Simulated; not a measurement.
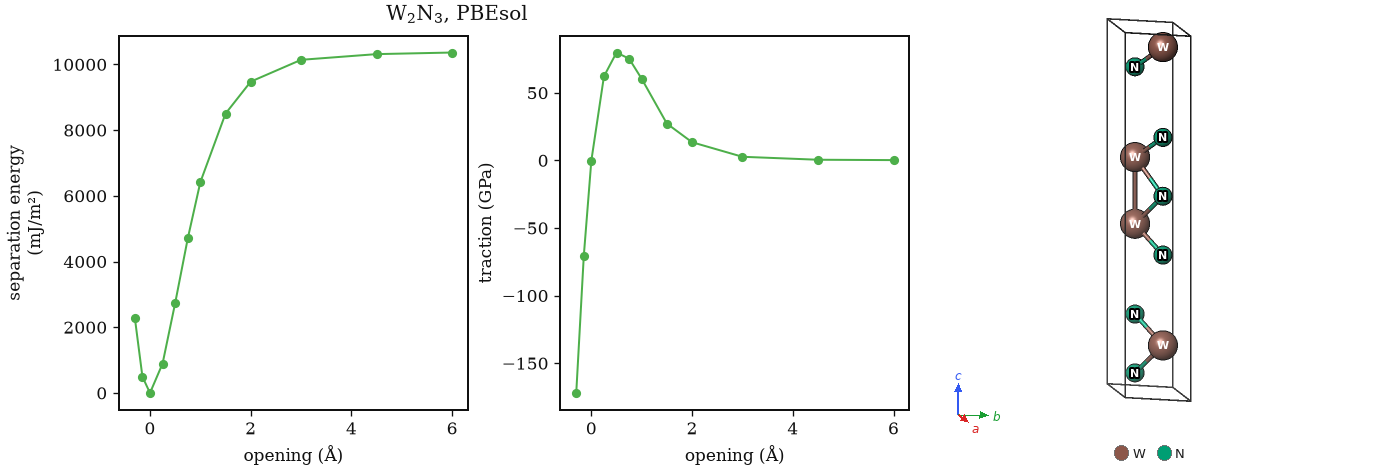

How it was computed, with an electronic-structure code: rigid opening of a crystal across a plane by lengthening cell vector c along the normal, one cut a cell, unrelaxed, by plane-wave density functional theory with PAW datasets, free energies less that of the undisturbed cell; scalar-relativistic. Level: PBEsol, no spin polarisation.

| setting | value |
| --- | --- |
| wave cutoff | 420 eV |
| k mesh | 15×15×3 |
| occupations | Gaussian |
| smearing width | 0.15 eV |
| k shift | (0, 0, 0) (mesh steps) |
| start | relaxed |
| height of the cut | 0 (fraction of cell vector c) |

Starting cell:
```yaml
crystal:
  lattice:
    - [-1.44233, -2.49819, 0.00000]
    - [1.44233, -2.49819, 0.00000]
    - [0.00000, 0.00000, 15.89440]
  atoms:
    - { symbol: W, position: [0.33333, 0.33333, 0.45436] }
    - { symbol: W, position: [0.66667, 0.66667, 0.13694] }
    - { symbol: W, position: [0.66667, 0.66667, 0.95436] }
    - { symbol: W, position: [0.33333, 0.33333, 0.63694] }
    - { symbol: N, position: [0.33333, 0.33333, 0.20683] }
    - { symbol: N, position: [0.66667, 0.66667, 0.38447] }
    - { symbol: N, position: [0.66667, 0.66667, 0.70683] }
    - { symbol: N, position: [0.33333, 0.33333, 0.88447] }
    - { symbol: N, position: [0.33333, 0.33333, 0.04565] }
    - { symbol: N, position: [0.66667, 0.66667, 0.54565] }
```

Caption: Separation energy and traction against opening for W₂N₃, space group P6_3/mmc (No. 194). The cell is drawn beside the plot.

The energy levels off at about 10400 mJ/m², the work of separating the two rigid halves, or 5180 mJ/m² for each new face on average. The energy rises on both sides of the starting structure, which is therefore the lowest of these points. The separation energy is 2275.4 mJ/m² at opening −0.30 Å and 10362.3 mJ/m² at 6.00 Å; the lowest computed point is at opening 0.00 Å (0.0 mJ/m²). The traction goes from −172 GPa at opening −0.30 Å to 0 GPa at 6.00 Å, not monotonically, with a high of 80 GPa at 0.50 Å. The greatest sampled traction is 79.8 GPa.

Run times: 12 of the runs behind this (PBEsol single point; inputs of 10 atoms) took 9.6 to 29 s of wall time each (median 18 s), on 2 threads of Intel Xeon at 2.8 GHz (Skylake/Cascade Lake). Launch command: `dft run input.yaml --threads 2 --pin off --max-ram 5120MiB --backend cpu --events-out ev --progress --plain --runs-dir out`. The hosts were shared with other jobs. The program was a development build.
